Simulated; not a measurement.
A series of calculations on BaTiO3

## 1. Relaxation

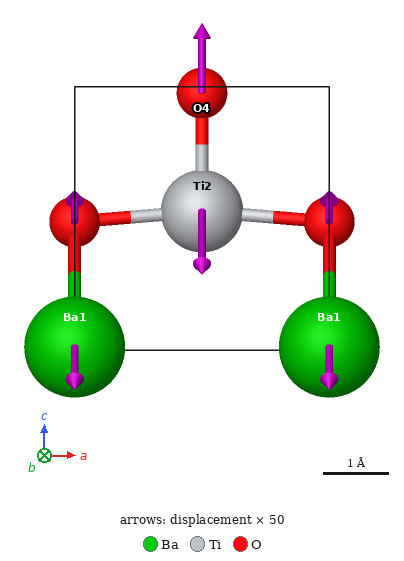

A relaxation of solid BaTiO3 (set up in Amm2). The starting structure is drawn; purple arrows show the displacements (the part carried along by the change of the cell is left out), 50 times their true length.

Style: ball-and-stick. Shown: the cell of the calculation, along the b axis.

Case: volume × 0.97, shape and atoms relaxed.

All numbers below come from DFT PBE, scalar-relativistic, plane waves, PAW. Settings: plane-wave cutoff 420 eV; k-point mesh 8 × 8 × 8; occupations gaussian; smearing width 0.02 eV; no spin polarisation; cell relaxed at fixed volume; force threshold 0.01 eV/Å; at most 30 steps.

### What did the optimiser do to the structure, and how much energy did it gain?

The energy falls by 12.1 meV per cell of the calculation in 5 accepted moves (6 points after the start). The largest force component goes from 0.37 to 0.0032 eV/Å. Pressure: 5.02 GPa at the start and 3.11 GPa at the end. The SCF was repeated once at an unchanged geometry on a basis and grid sized afresh for the cell, which shifted the energy by 0.1 meV per cell of the calculation at most. The Ti atom moves most relative to the cell: 0.028 Å along [0 −1 −1]. By element the largest moves are Ti 0.028 Å, O 0.022 Å, Ba 0.019 Å. The drawn cell changes at constant volume: a 3.932 → 3.964 Å (+0.8 %), b = c 4.064 → 4.048 Å (−0.4 %), α 89.5° → 89.7°. Near-neighbour distances that change, for instance: O–Ti 2.247 → 2.195 Å, Ba–O 3.027 → 2.977 Å, O–Ti 1.827 → 1.860 Å, Ba–O 2.746 → 2.764 Å. Among the angles between lasting bonds that change: Ti–O–Ti 166.4° → 169.0°, O–Ti–O 166.4° → 169.0°. The space group stays Amm2 (No. 38). Cost: 2.7 min on 1 thread of Arm Neoverse V2, on a shared host, peak memory 0.48 GiB.

## 2. Relaxation

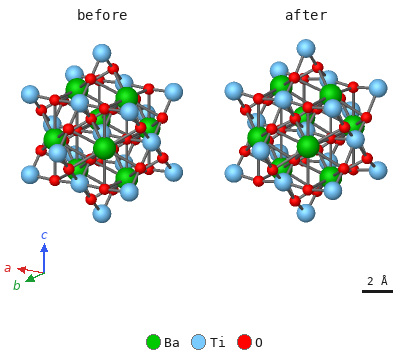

The structure of solid BaTiO3 (set up in Amm2) before (left) and after (right) a relaxation, at one scale.

The picture is a ball-and-stick view of the atoms within 5.8 Å of the atom that moves most (axes of the conventional cell (2 times the calculation's cell)), seen from a free direction. Lengths and directions refer to the drawn axes.

Computed with DFT PBE, scalar-relativistic, plane waves, PAW. Settings: plane-wave cutoff 420 eV; k-point mesh 8 × 8 × 8; occupations gaussian; smearing width 0.02 eV; no spin polarisation; cell and atoms relaxed; force threshold 0.005 eV/Å; at most 80 steps.

### What changed between the two?

The energy falls by 12.5 meV per atom in 11 accepted moves (14 points after the start). Largest force component: 0.2 eV/Å at the start, 0.0018 eV/Å at the end. Pressure: 1.92 GPa at the start and 0.01 GPa at the end. The line search rejected the trial step at point 5 of the run, counted from 0. At 2 points the geometry stayed and the basis and grid were re-selected for the new cell (energy shift of 2.1 meV per atom at most each time). The largest move relative to the cell is that of the Ti atom, 0.12 Å along +c. Largest moves by element: Ti 0.12 Å, O 0.08 Å, Ba 0.07 Å. The volume changes by +4.1 %, with a 3.984 → 3.972 Å (−0.3 %), b 5.674 → 5.781 Å (+1.9 %), c 5.692 → 5.832 Å (+2.5 %). Some distances before and after: O–Ti 2.066 → 2.270 Å, Ba–O 2.891 → 3.058 Å, O–Ti 1.952 → 1.846 Å, Ba–Ti 3.511 → 3.607 Å. Among the angles between lasting bonds that change: O–Ti–O 174.8° → 166.4°, Ti–O–Ti 174.8° → 166.4°, O–Ti–O 91.1° → 98.3°. The space group stays Amm2 (No. 38).

## 3. A change

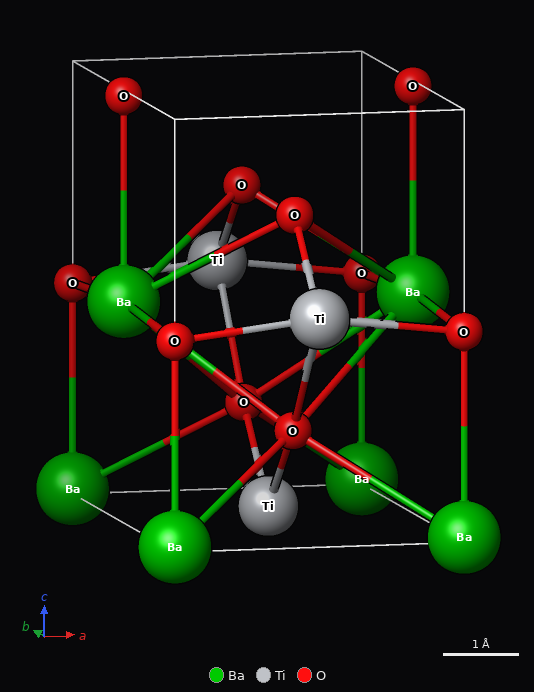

Reference structure: crystalline BaTiO₃ (set up in Amm2). The picture is a ball-and-stick view of the conventional cell (2 times the calculation's cell), seen slightly off an axis. Lengths and directions refer to the drawn axes.

Method: DFT PBE, scalar-relativistic, plane waves, PAW. (plane-wave cutoff 420 eV; k-point mesh 8 × 8 × 8; occupations gaussian; smearing width 0.02 eV; no spin polarisation)

Change: The volume is changed by +6.0 %. The cell's shape and the atoms are relaxed at that volume.

What does the calculation give for the changed structure?

Answer. The energy rises by 10.6 meV per atom. The pressure goes from 0.0 to −3.9 GPa. The drawn cell changes as follows: a 3.972 → 3.956 Å (−0.4 %), b 5.781 → 5.938 Å (+2.7 %), c 5.832 → 6.043 Å (+3.6 %); the volume changes by +6.0 %. The atom that moves furthest relative to the cell is the Ti atom (0.051 Å along +c). By element the largest moves are Ti 0.051 Å, Ba 0.050 Å, O 0.047 Å. Near-neighbour distances before and after: Ba–O 3.058 → 3.258 Å, O–Ti 2.270 → 2.428 Å, Ba–O 2.894 → 2.978 Å, Ba–O 2.916 → 2.992 Å. The space group stays Amm2 (No. 38).

The changed structure in the same view:

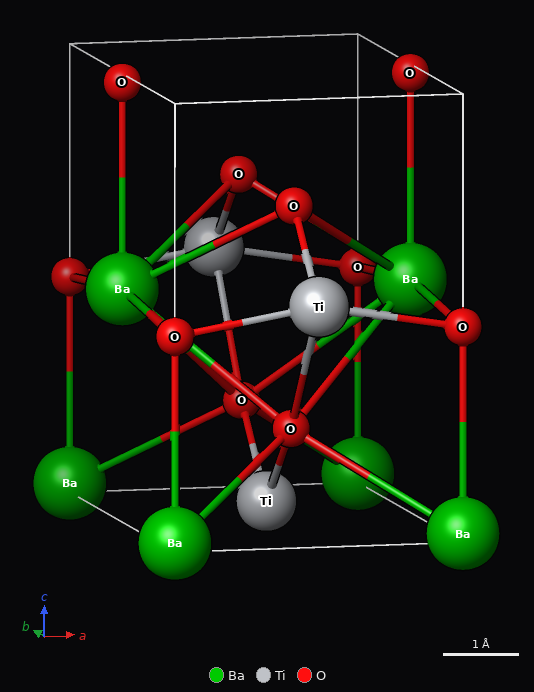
